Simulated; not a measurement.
Take the following structure.

```
Pt Se S
1.0
     3.66405    0.00000    0.00000
    -1.83202    3.17316    0.00000
     0.00000    0.00000    6.29177
Pt Se S
1 1 1
Direct
  0.33333 0.66667 0.00692
  0.00000 0.00000 0.79487
  0.66667 0.33333 0.19822
```

**Characterise the structure given above.**

It has the composition PtSeS. Its lattice is primitive hexagonal, its space group P3m1 (No. 156). Atoms per cell: 3 (1 Pt, 1 Se, 1 S). Pt is surrounded by three Se and three S in a distorted octahedral arrangement (2.50 Å to Se, 2.43 Å to S). Se is coordinated by three Pt in a trigonal pyramidal arrangement at 2.50 Å. Each S atom is coordinated by three Pt in a trigonal pyramidal arrangement at 2.43 Å. The bonds build PtSeS layers parallel to (001).

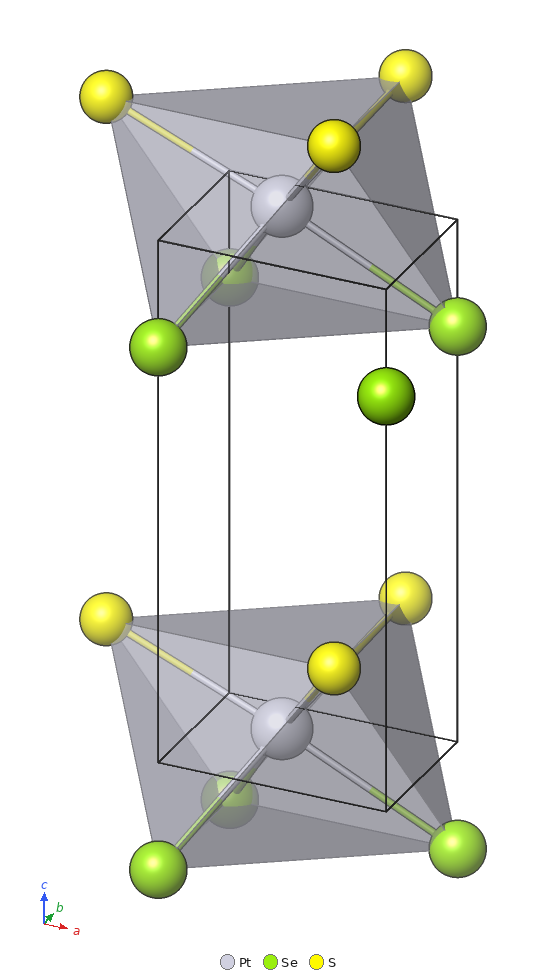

The image is a polyhedral drawing of a crystal, viewed slightly off an axis. The lines enclose the conventional unit cell; boundary atoms appear with their images. A few atoms beyond the faces are included. Colours: platinum light grey, selenium green, sulfur yellow.

Origin of the cell: a structure listed in the Materials Project. The atoms were relaxed in a fixed cell with the program, DFT PBE, scalar-relativistic, plane waves, PAW.

The PBE elastic-constant run behind this (3 atoms in its input) needed 7.5 min on one thread of Intel Xeon 6975P-C (Granite Rapids), with a peak memory of 0.73 GiB. The command was `dft run input.yaml --threads 1 --pin off --max-ram 2560MiB --backend cpu --events-out ev --progress --plain --runs-dir out`. The host was shared, so the time is rough. The program was a development build.
